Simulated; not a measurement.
## Two runs on Ir

System: Ir (Fm-3m, 1 atom in the cell).
Method of run 1: DFT PBEsol, scalar-relativistic, plane waves, PAW, no spin polarisation.

The structure derives from an entry of the Crystallography Open Database. Text and figures count atoms from 1; the logs count them from 0 in places.

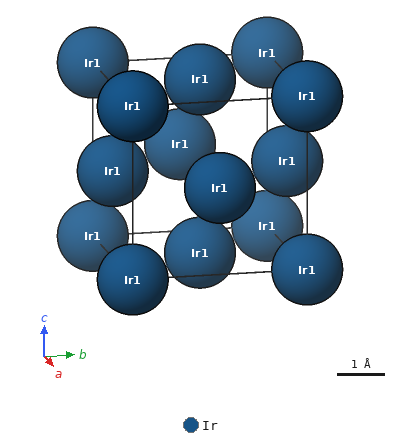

**Figure 1.** The structure as given in the input (spheres-only view of the cell 4 times as large as that of the calculation, set on its symmetry axes, seen slightly off an axis; atoms are numbered from 1 in the order of the input).

The input, run 1:
```yaml
crystal:
  lattice:
    - [0.0, 1.9156, 1.9156]
    - [1.9156, 0.0, 1.9156]
    - [1.9156, 1.9156, 0.0]
  atoms:
    - { symbol: Ir, position: [0.0, 0.0, 0.0] }
basis:
  ecutwfc: 420
kpoints:
  mp_grid: { grid: [8, 8, 8] }
hamiltonian:
  xc: pbesol
scf:
  occupations: { method: gaussian, width: 0.1 }
output:
  forces: true
  stress: true
  eigenvalues: true
```

Launched with:
```bash
dft run input.yaml --threads 1 --pin off --max-ram 2560MiB --backend cpu --events-out ev --progress --plain --runs-dir out
```

Hardware: 1 thread of Arm Neoverse V2, 128 GiB of memory available, shared host.

Output, shortened to warnings, some set-up lines, iterations and results (run 1):
```
Basis set: ecut = 420 eV, 283 PW (Γ), exchange–correlation on 40×40×40 points (8 copies of the dense FFT grid, shifted against one another)
Symmetry: 48 space group operations
k-points: 29 of 512
Initial density: superposition of atomic densities (neutral atoms: chi_scale 0, normalization atom), corrected by the library's trained network
[...]
SCF iter   1: F=—  HF=-11798.960748 eV  |F-HF|=—  |Δ(HF+E_count)|=         —  Δρ=7.40e-3  dr2=2.07e-3  ethr=1.77e-3  ⟨swp⟩=5.0  Hψ=1916  notcnv=0
SCF iter   2: F=—  HF=-11798.960242 eV  |F-HF|=—  |Δ(HF+E_count)|=   5.05e-4  Δρ=3.19e-3  dr2=2.24e-4  ethr=1.22e-5  ⟨swp⟩=2.1  Hψ=734  notcnv=0
SCF iter   3: F=—  HF=-11798.960334 eV  |F-HF|=—  |Δ(HF+E_count)|=   9.12e-5  Δρ=9.03e-4  dr2=1.78e-5  ethr=1.32e-6  ⟨swp⟩=1.0  Hψ=365  notcnv=0
SCF iter   4: F=—  HF=-11798.960337 eV  |F-HF|=—  |Δ(HF+E_count)|=   3.35e-6  Δρ=8.46e-5  dr2=2.51e-7  ethr=1.05e-7  ⟨swp⟩=2.0  Hψ=498  notcnv=0
SCF iter   5: F=-11798.960337 eV  HF=-11798.960337 eV  |F-HF|=1.62e-8  |Δ(HF+E_count)|=   2.00e-7  Δρ=1.33e-5  dr2=2.15e-8  ethr=1.48e-9  ⟨swp⟩=2.2  Hψ=521  notcnv=0
SCF iter   6: F=-11798.960337 eV  HF=-11798.960337 eV  |F-HF|=7.73e-10  |Δ(HF+E_count)|=   7.29e-9  Δρ=3.37e-6  dr2=1.10e-9  ethr=1.26e-10  ⟨swp⟩=3.0  Hψ=1262  notcnv=0
SCF 1 converged in 6 iterations: F = -11798.960337 eV  dr2 = 1.10e-9
SCF converged after 6 iterations
Free energy (F): -11798.960337 eV
Harris-Foulkes:  -11798.960337 eV  (|F-HF|=7.73e-10)
Internal energy: -11798.951276 eV  (E = F + TS)
E sigma→0 (E₀):  -11798.955807 eV
Entropy (-TS):   -0.009061 eV (-9.061 meV/atom)
Fermi energy:    25.912130 eV
--- Per-component energies (eV) ---
  E_band       = -82.314786
  E_kinetic    = 623.607246
  E_local      = -1059.046913  (includes V_loc(G=0)·N_el)
  E_nonlocal   = 75.850609
  E_hartree    = 405.868029
  E_xc         = -266.674365
  E_vxc        = -299.926344  (∫ρ·V_xc dr)
  E_paw        = -9088.753842  (= ΣΔE_a)
  E_vpaw       = -234.536686  (= ΣTr[D̂ρ^β])
  E_aug_tail   = 0.000051  (compensation charges beyond the density's cutoff)
  E_ewald      = -2490.067375
  E_core_change = 0.265285  (= ΣΔE_core)
  E_smearing   = -0.009061  (= −TS)
  E_closure    = 0.000000  (closes the sum)
  Σ components = -11798.960337   (vs F -11798.960337, Δ=0.00e0)
--- Forces (eV/Å), atoms counted from 1 ---
  atom   1  Ir     0.00000000     0.00000000    -0.00000000
  max |Σ_I F_I| component: 3.29e-32 eV/Å
--- Stress (GPa, compression-positive) ---
        1.206166       0.000000       0.000000
        0.000000       1.206166       0.000000
        0.000000      -0.000000       1.206166
  P = ⅓ Tr σ = 1.2062 GPa (12.062 kbar)
```

Run 2 used a changed input.

The two runs side by side:

```csv
quantity,run 1,run 2
outcome,converged,converged
free energy per atom (eV),−11798.9603,−11799.0385
"energy per atom, smearing taken to zero (eV)",−11798.9558,−11799.0360
gap on the mesh (eV),0.00,0.00
pressure (GPa),1.21,−0.29
largest force (eV/Å),0.000,0.000
SCF iterations,6,6
irreducible k-points,29,195
plane waves at Γ,283,283
wall time (shared host),0.63 s,2.5 s
```

Which change of the input explains these differences?

The change (lines with − go, lines with + come):
```diff
-  mp_grid: { grid: [8, 8, 8] }
+  mp_grid: { grid: [18, 18, 18] }
+  populations: true
```

The free energy of run 2 is 78.1 meV per atom lower, which measures how much it depends on this numerical setting. The pressure goes from 1.21 to −0.29 GPa. The number of SCF iterations is the same. The irreducible k-points go from 29 to 195.

Output, shortened to warnings, some set-up lines, iterations and results (run 2):
```
Basis set: ecut = 420 eV, 283 PW (Γ), exchange–correlation on 40×40×40 points (8 copies of the dense FFT grid, shifted against one another)
Symmetry: 48 space group operations
k-points: 195 of 5832
Initial density: superposition of atomic densities (neutral atoms: chi_scale 0, normalization atom), corrected by the library's trained network
[...]
SCF iter   1: F=—  HF=-11799.038741 eV  |F-HF|=—  |Δ(HF+E_count)|=         —  Δρ=5.49e-3  dr2=1.74e-3  ethr=1.77e-3  ⟨swp⟩=5.0  Hψ=12803  notcnv=0
SCF iter   2: F=—  HF=-11799.038308 eV  |F-HF|=—  |Δ(HF+E_count)|=   4.33e-4  Δρ=2.31e-3  dr2=1.11e-4  ethr=1.03e-5  ⟨swp⟩=2.4  Hψ=5221  notcnv=0
SCF iter   3: F=—  HF=-11799.038430 eV  |F-HF|=—  |Δ(HF+E_count)|=   1.22e-4  Δρ=9.79e-4  dr2=1.94e-5  ethr=6.52e-7  ⟨swp⟩=1.0  Hψ=2470  notcnv=0
SCF iter   4: F=—  HF=-11799.038456 eV  |F-HF|=—  |Δ(HF+E_count)|=   2.67e-5  Δρ=3.89e-5  dr2=6.38e-8  ethr=1.14e-7  ⟨swp⟩=2.0  Hψ=3294  notcnv=0
SCF iter   5: F=-11799.038456 eV  HF=-11799.038456 eV  |F-HF|=1.98e-9  |Δ(HF+E_count)|=   2.22e-8  Δρ=4.48e-6  dr2=2.62e-9  ethr=3.75e-10  ⟨swp⟩=2.6  Hψ=4017  notcnv=0
SCF iter   6: F=-11799.038456 eV  HF=-11799.038456 eV  |F-HF|=9.09e-12  |Δ(HF+E_count)|=  9.13e-10  Δρ=4.74e-7  dr2=9.23e-12  ethr=1.54e-11  ⟨swp⟩=2.8  Hψ=8082  notcnv=0
SCF 1 converged in 6 iterations: F = -11799.038456 eV  dr2 = 9.23e-12
SCF converged after 6 iterations
Free energy (F): -11799.038456 eV
Harris-Foulkes:  -11799.038456 eV  (|F-HF|=9.09e-12)
Internal energy: -11799.033475 eV  (E = F + TS)
E sigma→0 (E₀):  -11799.035966 eV
Entropy (-TS):   -0.004982 eV (-4.982 meV/atom)
Fermi energy:    25.895837 eV
--- Per-component energies (eV) ---
  E_band       = -82.493010
  E_kinetic    = 623.466518
  E_local      = -1058.879890  (includes V_loc(G=0)·N_el)
  E_nonlocal   = 75.803984
  E_hartree    = 405.767684
  E_xc         = -266.669701
  E_vxc        = -299.921596  (∫ρ·V_xc dr)
  E_paw        = -9088.720030  (= ΣΔE_a)
  E_vpaw       = -234.497527  (= ΣTr[D̂ρ^β])
  E_aug_tail   = 0.000051  (compensation charges beyond the density's cutoff)
  E_ewald      = -2490.067375
  E_core_change = 0.265285  (= ΣΔE_core)
  E_smearing   = -0.004982  (= −TS)
  E_closure    = 0.000000  (closes the sum)
  Σ components = -11799.038456   (vs F -11799.038456, Δ=0.00e0)
--- Forces (eV/Å), atoms counted from 1 ---
  atom   1  Ir     0.00000000    -0.00000000     0.00000000
  max |Σ_I F_I| component: 8.22e-33 eV/Å
--- Stress (GPa, compression-positive) ---
       -0.285049       0.000000       0.000000
        0.000000      -0.285049       0.000000
       -0.000000      -0.000000      -0.285049
  P = ⅓ Tr σ = -0.2850 GPa (-2.850 kbar)
--- Löwdin populations: 1 site ---
  site symbol       q [e]
     0     Ir     16.7998
  spilling = 0.011778 (of n_electrons = 17.000000)
```

For both runs: Spin–orbit coupling is left out, which matters for Ir.
